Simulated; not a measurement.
**TiPd₃: densities and their changes**

Space group Pm-3m; the calculation finds a residual pressure of about 18 GPa at this fixed cell. So large a residual pressure suggests that the database cell is idealised or belongs to other conditions.

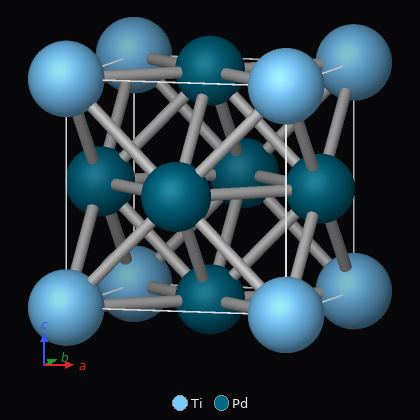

The conventional cell.

Input file:

```
crystal:
  lattice:
    - [3.82, 0.0, 0.0]
    - [0.0, 3.82, 0.0]
    - [0.0, 0.0, 3.82]
  atoms:
    - { symbol: Ti, position: [0.0, 0.0, 0.0] }
    - { symbol: Pd, position: [0.0, 0.5, 0.5] }
    - { symbol: Pd, position: [0.5, 0.0, 0.5] }
    - { symbol: Pd, position: [0.5, 0.5, 0.0] }
basis:
  ecutwfc: 420
  fft_grid_basis: typed
kpoints:
  mp_grid: { grid: [10, 10, 10] }
hamiltonian:
  xc: pbe
  pseudopotentials: { kind: paw }
scf:
  occupations: { method: gaussian, width: 0.05 }
output:
  forces: true
  stress: true
  eigenvalues: true
  bader: true
  write_density: true
  volumetric_format: npy
  elf: true
```

Command:

```sh
dft run input.yaml --threads 1 --pin off --max-ram 2560MiB --backend cpu --events-out ev --progress --plain --runs-dir out
```

The picture shows the conventional cell (a = 3.82 Å, b = 3.82 Å, c = 3.82 Å, α = 90.00°, β = 90.00°, γ = 90.00°).

All numbers below come from DFT PBE, scalar-relativistic, plane waves, PAW.

Core electrons are frozen (PAW), so the maps are meaningful between the atoms, not at the nuclei.

### 1. Bonding charge

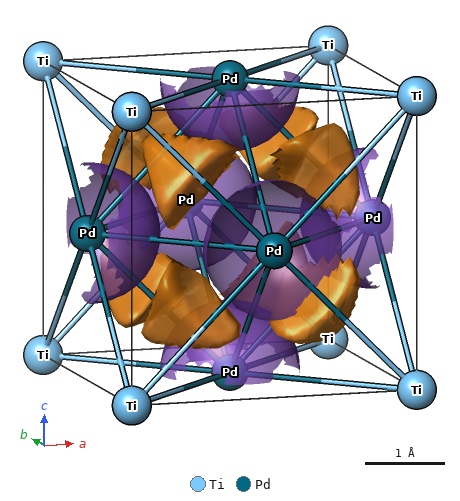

Bonding charge density, ρ(crystal) − Σ ρ(neutral atoms): orange surfaces at +0.06 and purple ones at −0.06 e/Å³, in the conventional cell seen slightly off an axis (the regions close to the nuclei are left out). Cores are masked to 1.0 Å (Ti) and 0.9 Å (Pd).

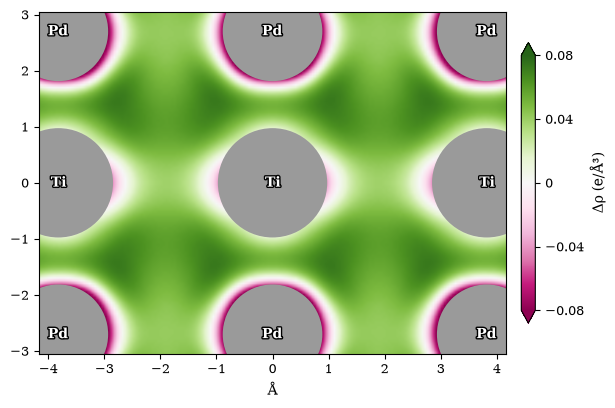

Also shown: a map on the (110) plane of the conventional cell, with grey discs over the atomic cores.

Describe the bonding charge.

Pd–Pd (2.70 Å): Δρ is +0.06 e/Å³ at the midpoint (this contact isn't in the plane drawn).
- Pd–Ti (2.70 Å): Δρ is +0.05 e/Å³ at the midpoint.
- Over the whole cell, outside the masked cores, the largest gain, 0.07 e/Å³, lies 1.6 Å from a palladium nucleus and 1.8 Å from a titanium one, and the largest loss lies at the edge of the masked core of Pd.
- In all about 0.39 e an atom is rearranged against the free atoms.

### 2. One group of states

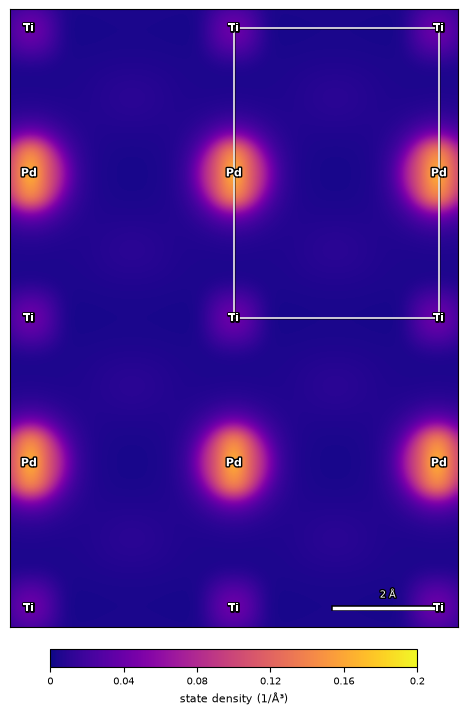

Density of the Kohn–Sham states from −5.6 to −2.8 eV about the Fermi level (the middle third of the occupied valence band), scaled to one electron a cell: a map on the (110) plane of the conventional cell.

What is the character of these states?

Löwdin projections on the PAW files' atomic orbitals give Pd 4d (90 %). In space (atomic cells sized by Bader volumes) the density divides as Pd about 95 % and Ti little.

### 3. Change of volume

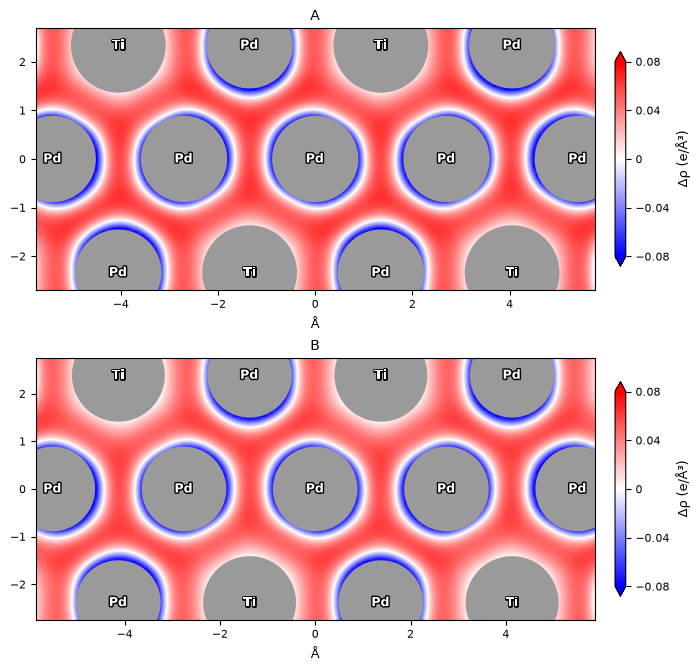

TiPd₃: deformation density on the (111) plane of the conventional cell at two volumes, with the same fractional coordinates and one colour scale. Grey discs cover the cores. Panel B has 106 % of the volume of panel A.

What changes between the database cell and the scaled one?

From A to B, Pd–Pd goes from 2.70 to 2.75 Å, and Δρ at its midpoint from +0.057 to +0.055 e/Å³.
From A to B, Pd–Ti goes from 2.70 to 2.75 Å, and Δρ at its midpoint from +0.051 to +0.048 e/Å³.
The pressure is 18 GPa in A and 4 GPa in B.
The rearranged charge is 0.39 e an atom in A and 0.39 e in B.

### 4. Putting it together

The two pressures give a mean stiffness −ΔP/Δln V of about 232 GPa over this range, with the atoms held at their fractional positions.

Time and hardware: 3 timed runs behind this (inputs of 4 atoms) took 11 to 37 s of wall time each, on one thread of Arm Neoverse N1. The hosts were shared, so the times are rough. The program was a development build.
